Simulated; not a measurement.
# VO2 (P4_2/mnm): which electronic and magnetic state is lowest, part 4 of 4

Which start takes VO2 (P4_2/mnm) lowest in energy?

DFT PBE+U (U_eff = 3.2 eV on V 3d), scalar-relativistic, plane waves, PAW.

### 10 Seeding on a coarse mesh: small parallel starting moments

input.yaml reads:

```yaml
crystal:
  lattice:
    - [4.4826366646, 0.0, 0.0]
    - [0.0, 4.4826366646, 3.7e-09]
    - [0.0, -2.5e-09, 3.02469475]
  atoms:
    - { symbol: V, position: [0.0, 0.0, 0.0], spin: 0.5 }
    - { symbol: V, position: [0.5, 0.5, 0.5], spin: 0.5 }
    - { symbol: O, position: [0.2988967628, 0.2988967628, 0.0] }
    - { symbol: O, position: [0.2011032372, 0.7988967628, 0.5] }
    - { symbol: O, position: [0.7011032372, 0.7011032372, 0.0] }
    - { symbol: O, position: [0.7988967628, 0.2011032372, 0.5] }
basis:
  ecutwfc: 420
  ecutrho_ratio: 4
kpoints:
  mp_grid: { grid: [3, 3, 5] }
hamiltonian:
  xc: pbe
  hubbard: { sites: [{ species: V, l: d, u_eff: 3.25 }] }
scf:
  occupations: { method: gaussian, width: 0.05 }
output:
  forces: true
  stress: true
  eigenvalues: true
  populations: true
  hubbard: { sites: [{ species: V, l: d }] }
magnetization:
  spin_polarized: true
```

On the command line:

```console
$ dft run input.yaml --threads 4 --pin off --max-ram 7168MiB --backend cpu --events-out ev --progress --plain --runs-dir out
```

Log:

```text
Warning: RAYON_NUM_THREADS=4 ignored (pool sized by the plan → 4); use --threads N
V: projections on atomic orbitals take those of the free atom [Ne] 3s2 3p6 3d3 4s2, of charge +0.00 (hamiltonian.pseudopotentials.projection_atoms); the dataset's partial waves leave at most 5.8e-7 of an orbital's norm unspanned inside its sphere
O: projections on atomic orbitals take those of the free atom [He] 2s2 2p4, of charge +0.00 (hamiltonian.pseudopotentials.projection_atoms); the dataset's partial waves leave at most 1.9e-8 of an orbital's norm unspanned inside its sphere
Engine: dft, aarch64-unknown-linux-gnu
Pseudopotentials: kind: paw
Pseudopotential: V, paw, valence charge 13, recommended cutoff 420 eV (normal), V.paw
Pseudopotential: O, paw, valence charge 6, recommended cutoff 420 eV (normal), O.paw
Functional definition: PBE
  parameter kappa = 0.804
  parameter beta = 0.06672455060314922
  exchange = pbe_x(kappa = kappa, mu = beta*pi^2/3)
  correlation = pbe_c(beta = beta)
Crystal: 6 atoms, lattice volume = 60.778 Å³
Basis set: ecut = 420 eV, 1195 PW (Γ), exchange–correlation on 60×60×48 points (8 copies of the dense FFT grid, shifted against one another)
Bands: 32, of which v1, the nominal top of the filled ones, is band 25 counted from 1 (24 counted from 0)
Symmetry: 16 space group operations
Space group: P42/mnm (ITA 136), of the structure as read, at distance tolerance 3.9e-5 Å
Magnetic group: BNS 136.495 (UNI 1155), of the structure as read, at distance tolerance 3.9e-5 Å
k-points: 9 of 45
Non-local potential: V, projectors of the file, l = 0: 3, l = 1: 2, l = 2: 3, l = 3: 1
Non-local potential: O, projectors of the file, l = 0: 2, l = 1: 2, l = 2: 1
PAW form: soft (Blöchl's): semilocal exchange-correlation on the pseudo side does not see the compensation charge
PAW one-centre angular grid: V, 590 points (default); XC on 64 Gauss nodes
PAW one-centre angular grid: O, 110 points (default); XC on 64 Gauss nodes
Initial density: superposition of atomic densities (chi_scale 0.1, normalization cell, long waves kept (reshape's long-wave potential 0.00 eV rms))
Starting moments: Σ|m| = 1 μB on 2 of 6 sites
Initial wavefunctions: pseudopotential atomic-orbital guess
Functional: x = pbe(κ = 0.804, μ = 0.2195149727645171), c = pbe(β = 0.06672455060314922)
iter 1 solved again at ethr=2.75e-3 eV; its pass at ethr=3.10e-3 eV (dr2=1.38e0 eV) is discarded
SCF iter   1: F=—  HF=-8091.404243 eV  |F-HF|=—  |Δ(HF+E_count)|=         —  Δρ=3.96e-2 (↑3.77e-2 ↓3.96e-2)  dr2=1.38e0  dr2_m=4.78e-1  M=1.910 μB ∫|m|=2.131 μB  β_m=1.00  ethr=2.75e-3  ⟨swp⟩=1.0  Hψ=2669  notcnv=0
preconditioner: auto → Kerker (q_TF=auto, 2.641 Å⁻¹)  [metal: Δε(μ)=0.011 eV  Ē_g=9.070 eV  σ=0.050 eV  W_gap=0.13  n_scr=18 (ndim 8)  ℏωp=27.8 eV  f_vac=0.000  D(μ)=6.71/eV (n_scr^D=88)]
spin=Collinear: Kerker preconditioning applied to the charge; magnetization (m = ρ↑ − ρ↓) channel mixes plain (no charge-response kernel on spin).
SCF iter   2: F=—  HF=-8091.634830 eV  |F-HF|=—  |Δ(HF+E_count)|=   2.31e-1  Δρ=2.26e-2 (↑2.26e-2 ↓1.96e-2)  dr2=7.29e-1  dr2_m=5.65e-2  M=2.000 μB ∫|m|=2.616 μB  β_m=1.00  ethr=2.75e-3  ⟨swp⟩=2.1  Hψ=816  notcnv=0
SCF iter   3: F=—  HF=-8091.826653 eV  |F-HF|=—  |Δ(HF+E_count)|=   1.92e-1  Δρ=1.28e-2 (↑1.28e-2 ↓1.19e-2)  dr2=2.77e-1  dr2_m=1.34e-2  M=2.000 μB ∫|m|=2.850 μB  β_m=1.00  ethr=1.46e-3  ⟨swp⟩=2.0  Hψ=813  notcnv=0  defer=8
SCF iter   4: F=—  HF=-8091.977538 eV  |F-HF|=—  |Δ(HF+E_count)|=   1.51e-1  Δρ=6.38e-3 (↑6.38e-3 ↓5.27e-3)  dr2=4.02e-2  dr2_m=3.29e-3  M=2.000 μB ∫|m|=2.963 μB  β_m=1.00  ethr=5.55e-4  ⟨swp⟩=2.0  Hψ=988  notcnv=0  defer=8
SCF iter   5: F=—  HF=-8092.098337 eV  |F-HF|=—  |Δ(HF+E_count)|=   1.21e-1  Δρ=8.61e-3 (↑8.61e-3 ↓2.12e-3)  dr2=2.69e-2  dr2_m=1.14e-2  M=2.000 μB ∫|m|=3.093 μB  β_m=1.00  ethr=8.04e-5  ⟨swp⟩=2.5  Hψ=1075  notcnv=0  defer=24
SCF iter   6: F=—  HF=-8092.218498 eV  |F-HF|=—  |Δ(HF+E_count)|=   1.20e-1  Δρ=1.37e-2 (↑1.37e-2 ↓2.58e-3)  dr2=5.42e-2  dr2_m=1.97e-2  M=2.000 μB ∫|m|=3.154 μB  β_m=1.00  ethr=5.39e-5  ⟨swp⟩=1.9  Hψ=887  notcnv=0  defer=25
SCF iter   7: F=—  HF=-8092.457075 eV  |F-HF|=—  |Δ(HF+E_count)|=   2.39e-1  Δρ=2.35e-2 (↑2.35e-2 ↓6.99e-3)  dr2=1.68e-1  dr2_m=3.92e-2  M=2.000 μB ∫|m|=3.064 μB  β_m=0.30  ethr=5.39e-5  ⟨swp⟩=2.3  Hψ=952  notcnv=0  defer=25
SCF iter   8: F=—  HF=-8092.713536 eV  |F-HF|=—  |Δ(HF+E_count)|=   2.56e-1  Δρ=2.27e-2 (↑2.27e-2 ↓6.81e-3)  dr2=2.52e-1  dr2_m=3.68e-2  M=2.000 μB ∫|m|=2.932 μB  β_m=0.30  ethr=5.39e-5  ⟨swp⟩=2.1  Hψ=1144  notcnv=0  defer=30
SCF iter   9: F=—  HF=-8092.852035 eV  |F-HF|=—  |Δ(HF+E_count)|=   1.38e-1  Δρ=1.81e-2 (↑1.81e-2 ↓4.88e-3)  dr2=1.42e-1  dr2_m=2.50e-2  M=2.000 μB ∫|m|=2.879 μB  β_m=0.30  ethr=5.39e-5  ⟨swp⟩=2.1  Hψ=1002  notcnv=0  defer=31
[... 5 lines left out ...]
spin-set hold released at iteration 13 (site moments contracting): the magnetisation degrees of freedom join the quasi-Newton model from the next iteration; the mixer history was flushed
[... 2 lines left out ...]
SCF iter  16: F=—  HF=-8093.008752 eV  |F-HF|=—  |Δ(HF+E_count)|=   2.51e-4  Δρ=1.09e-3 (↑1.09e-3 ↓9.71e-4)  dr2=9.35e-5  dr2_m=5.30e-4  M=2.000 μB ∫|m|=2.582 μB  β_m=0.78  ethr=1.58e-5  ⟨swp⟩=2.1  Hψ=885  notcnv=0  defer=29
SCF iter  17: F=—  HF=-8093.009411 eV  |F-HF|=—  |Δ(HF+E_count)|=   6.59e-4  Δρ=1.81e-4 (↑1.80e-4 ↓1.81e-4)  dr2=6.96e-6  dr2_m=1.28e-5  M=2.000 μB ∫|m|=2.533 μB  β_m=0.89  ethr=1.87e-7  ⟨swp⟩=2.4  Hψ=1095  notcnv=0  defer=29
SCF iter  18: F=—  HF=-8093.009428 eV  |F-HF|=—  |Δ(HF+E_count)|=   1.68e-5  Δρ=7.43e-5 (↑7.43e-5 ↓4.21e-5)  dr2=1.36e-6  dr2_m=1.40e-6  M=2.000 μB ∫|m|=2.528 μB  β_m=0.94  ethr=1.39e-8  ⟨swp⟩=2.0  Hψ=953  notcnv=0  defer=29
SCF iter  19: F=—  HF=-8093.009430 eV  |F-HF|=—  |Δ(HF+E_count)|=   2.21e-6  Δρ=1.55e-5 (↑1.55e-5 ↓8.95e-6)  dr2=1.46e-7  dr2_m=4.44e-8  M=2.000 μB ∫|m|=2.525 μB  β_m=0.97  ethr=2.71e-9  ⟨swp⟩=2.2  Hψ=921  notcnv=0  defer=29
SCF iter  20: F=-8093.009430 eV  HF=-8093.009430 eV  |F-HF|=5.93e-9  |Δ(HF+E_count)|=   1.07e-7  Δρ=4.51e-6 (↑4.51e-6 ↓3.69e-6)  dr2=1.69e-8  dr2_m=2.30e-9  M=2.000 μB ∫|m|=2.525 μB  ethr=2.00e-10  ⟨swp⟩=8.3  Hψ=2232  notcnv=0
SCF 1 converged in 20 iterations: F = -8093.009430 eV  dr2 = 1.69e-8
Symmetry: 4 space group operations
k-points: 16 of 45
Initial density: read from a saved state, or passed on in memory by an earlier SCF of this step, an earlier step, the calling program or the single point that the run made first
Starting moments: Σ|m| = 1 μB on 2 of 6 sites; this step starts from the density that it was given
Initial wavefunctions: those read from a saved state, or passed on in memory by an earlier step or the calling program
iter 1 solved again at ethr=3.37e-11 eV; its pass at ethr=2.00e-6 eV (dr2=1.69e-8 eV) is discarded
SCF iter   1: F=—  HF=-8093.009430 eV  |F-HF|=—  |Δ(HF+E_count)|=         —  Δρ=4.51e-6 (↑4.51e-6 ↓3.69e-6)  dr2=1.69e-8  dr2_m=2.30e-9  M=2.000 μB ∫|m|=2.525 μB  ethr=3.37e-11  ⟨swp⟩=1.0  Hψ=5396  notcnv=0
preconditioner: auto → Resta (q_TF=auto, 2.641 Å⁻¹)  ε∞=9.6  [insulator: Δε(μ)=1.058 eV  Ē_g=9.472 eV  σ=0.050 eV  W_gap=1.00  n_scr=18 (ndim 8)  ℏωp=27.8 eV  f_vac=0.011  D(μ)=0.00/eV (n_scr^D=0)  ε∞_Penn≈9.6]
spin=Collinear: Resta preconditioning applied to the charge; magnetization (m = ρ↑ − ρ↓) channel mixes plain (no charge-response kernel on spin).
SCF iter   2: F=—  HF=-8093.009427 eV  |F-HF|=—  |Δ(HF+E_count)|=   3.79e-6  Δρ=1.25e-4 (↑1.25e-4 ↓4.05e-5)  dr2=6.52e-6  dr2_m=1.16e-6  M=2.000 μB ∫|m|=2.526 μB  ethr=2.00e-6  ⟨swp⟩=1.0  Hψ=3540  notcnv=0
SCF iter   3: F=—  HF=-8093.009429 eV  |F-HF|=—  |Δ(HF+E_count)|=   2.35e-6  Δρ=1.79e-5 (↑1.79e-5 ↓2.63e-6)  dr2=8.67e-8  dr2_m=3.82e-8  M=2.000 μB ∫|m|=2.525 μB  ethr=2.00e-10  ⟨swp⟩=2.0  Hψ=2736  notcnv=0
SCF iter   4: F=-8093.009430 eV  HF=-8093.009430 eV  |F-HF|=5.58e-9  |Δ(HF+E_count)|=   1.46e-6  Δρ=3.00e-6 (↑3.00e-6 ↓1.20e-6)  dr2=7.66e-9  dr2_m=7.80e-10  M=2.000 μB ∫|m|=2.525 μB  ethr=2.00e-10  ⟨swp⟩=1.2  Hψ=2191  notcnv=0
an SCF along what the orbitals of the run's state read of its open shells (or to have them read: on a GPU, or by another smearing), with 12 of the crystal's symmetry operations given up (16 k-points in place of 9), reached no lower state that the run goes on to. This is no proof of a minimum
SCF converged after 20 iterations
Magnetization: 2.0000 μB (26.0000 up, 24.0000 down)
Absolute magnetization: 2.5252 μB (∫|ρ↑−ρ↓|, with the PAW one-centre terms)
Spin contamination: 0.0351 ħ² per cell (⟨S²⟩ above its minimum at these occupations)
Per-site moments (μB) at R_I (Å): [(0.8619374947849843, 0.7816164682564715), (0.861937494784984, 0.7816164682564715), (-0.05778076899419753, 0.7816164682564716), (-0.05778076899419766, 0.7816164682564715), (-0.057780768994197616, 0.7816164682564715), (-0.05778076899419758, 0.7816164682564716)]
Free energy (F): -8093.009430 eV
Harris-Foulkes:  -8093.009430 eV  (|F-HF|=5.93e-9)
Internal energy: -8093.009430 eV  (E = F + TS)
E sigma→0 (E₀):  -8093.009430 eV
Fermi energy:    10.115691 eV
--- Per-component energies (eV) ---
  E_band       = -464.650169
  E_kinetic    = 1366.728110
  E_local      = -3556.416954  (includes V_loc(G=0)·N_el)
  E_nonlocal   = 90.276952
  E_hartree    = 1432.504697
  E_xc         = -554.958928
  E_vxc        = -705.796341  (∫ρ·V_xc dr)
  E_hubbard    = 5.072205  (on-site DFT+U / exact-exchange correction)
  E_vhub       = 0.084923  (the Hubbard potential's part of the band-sum identity)
  E_paw        = -2849.944647  (= ΣΔE_a)
  E_vpaw       = -524.543157  (= ΣTr[D̂ρ^β])
  E_aug_tail   = 0.010391  (compensation charges beyond the density's cutoff)
  E_ewald      = -4026.281255
  E_smearing   = -0.000000  (= −TS)
  E_closure    = 0.000000  (closes the sum)
  Σ components = -8093.009430   (vs F -8093.009430, Δ=0.00e0)
--- Forces (eV/Å), atoms counted from 1 ---
  atom   1  V      0.00000000    -0.00000000    -0.00000000
  atom   2  V      0.00000000     0.00000000     0.00000000
  atom   3  O     -0.00421474    -0.00421474    -0.00000000
  atom   4  O      0.00421474    -0.00421474    -0.00000000
  atom   5  O      0.00421474     0.00421474     0.00000000
  atom   6  O     -0.00421474     0.00421474     0.00000000
  max |Σ_I F_I| component: 1.73e-18 eV/Å
--- Stress (GPa, compression-positive) ---
       -0.081920       0.000000       0.000000
       -0.000000      -0.081920      -0.000000
        0.000000      -0.000000       0.162730
  P = ⅓ Tr σ = -0.0004 GPa (-0.004 kbar)
--- Band table (eV; the first three rows and the last of 18) ---
  k-point 0 ↑: bands = ["-55.9974", "-55.9891", "-29.9856", "-29.9856", "-29.6443", "-29.6221", "-29.6150", "-29.6150", "-9.0704", "-7.5744", "-7.1026", "-7.1026", "2.7040", "3.3919", "4.4245", "5.5957", "5.5957", "6.7287", "6.7287", "6.9241", "7.9078", "8.3779", "8.6511", "9.0563", "9.0563", "9.5890", "10.6571", "10.8259", "10.8259", "12.0038", "12.7018", "14.7687"]
  k-point 1 ↑: bands = ["-55.9912", "-55.9841", "-29.9794", "-29.9794", "-29.7074", "-29.6894", "-29.6043", "-29.6043", "-8.7460", "-7.4934", "-7.1678", "-7.1678", "3.2343", "3.7739", "4.8424", "5.3170", "5.3170", "5.8956", "6.7365", "7.2868", "7.2868", "8.2409", "8.2409", "8.6157", "8.9793", "9.0805", "10.7481", "11.4152", "11.4152", "12.4656", "12.4976", "14.2926"]
  k-point 2 ↑: bands = ["-55.9814", "-55.9784", "-29.9697", "-29.9697", "-29.8050", "-29.7980", "-29.5871", "-29.5871", "-8.0374", "-7.5290", "-7.2789", "-7.2789", "4.0957", "4.3182", "5.1820", "5.4530", "5.4530", "5.5018", "6.0111", "6.8427", "6.8427", "7.6329", "7.9335", "7.9335", "8.5763", "8.8515", "11.2516", "11.9444", "12.0476", "12.0476", "13.0808", "13.7789"]
  k-point 8 ↓: bands = ["-54.8660", "-54.8654", "-29.4209", "-29.4201", "-28.4861", "-28.4840", "-28.1661", "-28.1658", "-7.8120", "-7.6506", "-7.4559", "-7.4366", "4.3467", "4.5702", "4.6824", "4.7676", "5.6079", "6.1803", "6.7037", "6.8033", "7.4933", "7.9072", "8.3896", "8.5938", "11.5847", "12.2092", "12.2419", "12.8776", "13.3747", "13.5058", "13.8556", "14.3815"]
Occupation matrices written to <dir>
--- Löwdin populations: 6 sites ---
  site symbol       q [e]    m [muB]
     0      V     11.4872     1.1336
     1      V     11.4872     1.1336
     2      O      6.7108    -0.0714
     3      O      6.7108    -0.0714
     4      O      6.7108    -0.0714
     5      O      6.7108    -0.0714
  spilling = 0.003648 (of n_electrons = 50.000000)
--- Occupation matrices: 2 shells (run DFT+U table (all-electron-ortho-atomic); ε = 6.66e-3) ---
  V0 d_3D: site group D2h (mmm)
  V0 d_3D up     Tr n = 2.1082  λ = 0.200 0.236 0.305 0.384 0.984  [xz 0.50 B2g(1.00) | x2-y2 1.00 B1g(1.00) | xz 0.50 B3g(1.00) | xy 0.70 Ag(1.00) | z2 0.70 Ag(1.00)]
  V0 d_3D dn     Tr n = 0.9871  λ = 0.077 0.152 0.171 0.280 0.308  [z2 0.70 Ag(1.00) | xz 0.50 B2g(1.00) | x2-y2 1.00 B1g(1.00) | xz 0.50 B3g(1.00) | xy 0.70 Ag(1.00)]
  V1 d_3D: site group D2h (mmm)
  V1 d_3D up     Tr n = 2.1082  λ = 0.200 0.236 0.305 0.384 0.984  [xz 0.50 B2g(1.00) | x2-y2 1.00 B1g(1.00) | xz 0.50 B3g(1.00) | xy 0.70 Ag(1.00) | z2 0.70 Ag(1.00)]
  V1 d_3D dn     Tr n = 0.9871  λ = 0.077 0.152 0.171 0.280 0.308  [z2 0.70 Ag(1.00) | xz 0.50 B2g(1.00) | x2-y2 1.00 B1g(1.00) | xz 0.50 B3g(1.00) | xy 0.70 Ag(1.00)]
  Tr n, λ and their labels are of the run-group-symmetrised matrices; stabiliser: 16 of 32 elements of G0×{1,Θ} (closed), max defect 1.4e-15 at τ = 1.4e-3
```

It took 5.8 s on 4 threads of Arm Neoverse V2, shared host; peak memory 0.5 GiB.

Read off: volume 10.130 Å³/atom, pressure 0.00 GPa, mesh gap 1.06 eV, spin moments in the atoms' spheres V 0.86; O -0.06 μB.

### 11 Small parallel starting moments

input.yaml: that of step 10 with these lines changed.

```diff
@@ -16,3 +16,3 @@
 kpoints:
-  mp_grid: { grid: [3, 3, 5] }
+  mp_grid: { grid: [6, 6, 6] }
 hamiltonian:
@@ -22,2 +22,3 @@
   occupations: { method: gaussian, width: 0.05 }
+  lower_state_search: "off"
 output:
@@ -30 +31,7 @@
   spin_polarized: true
+checkpoint:
+  read: start.run
+  write: ck
+  compress: false
+  write_wavefunctions: false
+  write_every: 100000
```

start.run holds the state that an earlier run reached from these same starting moments.

On the command line:

```console
$ dft run input.yaml --threads 4 --pin off --max-ram 7168MiB --backend cpu --events-out ev --progress --plain --runs-dir out
```

Log, cut to the lines that bear on the results:

```text
Warning: RAYON_NUM_THREADS=4 ignored (pool sized by the plan → 4); use --threads N
V: projections on atomic orbitals take those of the free atom [Ne] 3s2 3p6 3d3 4s2, of charge +0.00 (hamiltonian.pseudopotentials.projection_atoms); the dataset's partial waves leave at most 5.8e-7 of an orbital's norm unspanned inside its sphere
[...]
  V1 d_3D: site group D2h (mmm)
  V1 d_3D up     Tr n = 2.1064  λ = 0.199 0.235 0.305 0.384 0.984  [xz 0.50 B2g(1.00) | x2-y2 1.00 B1g(1.00) | xz 0.50 B3g(1.00) | xy 0.70 Ag(1.00) | z2 0.70 Ag(1.00)]
  V1 d_3D dn     Tr n = 0.9881  λ = 0.077 0.152 0.171 0.280 0.308  [z2 0.70 Ag(1.00) | xz 0.50 B2g(1.00) | x2-y2 1.00 B1g(1.00) | xz 0.50 B3g(1.00) | xy 0.70 Ag(1.00)]
  Tr n, λ and their labels are of the run-group-symmetrised matrices; stabiliser: 16 of 32 elements of G0×{1,Θ} (closed), max defect 1.4e-15 at τ = 8.3e-4
```

It took 3 s on 4 threads of Arm Neoverse V2, shared host; peak memory 0.49 GiB.

In short: volume 10.130 Å³/atom, pressure 0.01 GPa, gap on the mesh 0.88 eV, spin moments in the atoms' spheres V 0.86; O -0.06 μB.

### 12 The magnetic starts side by side

Energies have the smearing extrapolated to zero.

| start | from the base state (meV/atom) | gap (eV) | pressure (GPa) | moments in spheres (μB) |
| --- | --- | --- | --- | --- |
| ferromagnetic | 0.0 | 0.88 | 0.01 | V 0.86; O -0.06 |
| no spin polarisation | 300.7 | metal | -5.00 | none |
| antiferromagnetic in the cell, signs +- | 5.8 | 1.26 | -0.02 | V 0.81, -0.81 |
| small parallel starting moments | 0.0 | 0.88 | 0.01 | V 0.86; O -0.06 |

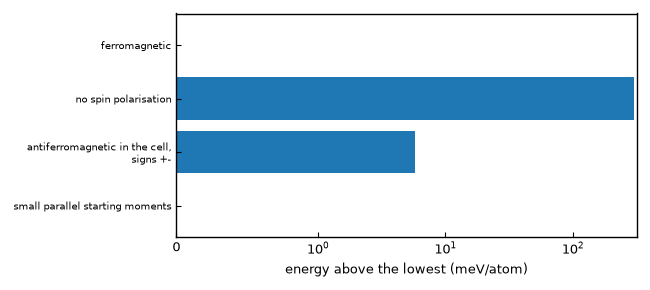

Energy of each magnetic start above the lowest; the scale is logarithmic beyond 1 meV.

### 13 What came out

The summary covers parts 1 to 4.

```
                                           quantity                          value
starts of the shell occupations, one magnetic order                              4
                                    highest of them  0.0 meV/atom above the lowest
                              lowest magnetic start                  ferromagnetic
                                 next in this table            5.8 meV/atom higher
```

In words: Of 4 converged starts of the shell occupations in the base's magnetic order, 4 reached the lowest state among them, and none ended more than 2 meV/atom above it. The lowest state comes from the start «ferromagnetic», matched within 0.3 meV/atom by «small parallel starting moments»; the next lies 5.8 meV/atom higher. At this cell, forbidding spin polarisation costs 301 meV/atom. Open d and f shells can converge to several self-consistent states; these numbers belong to the ones reached here.
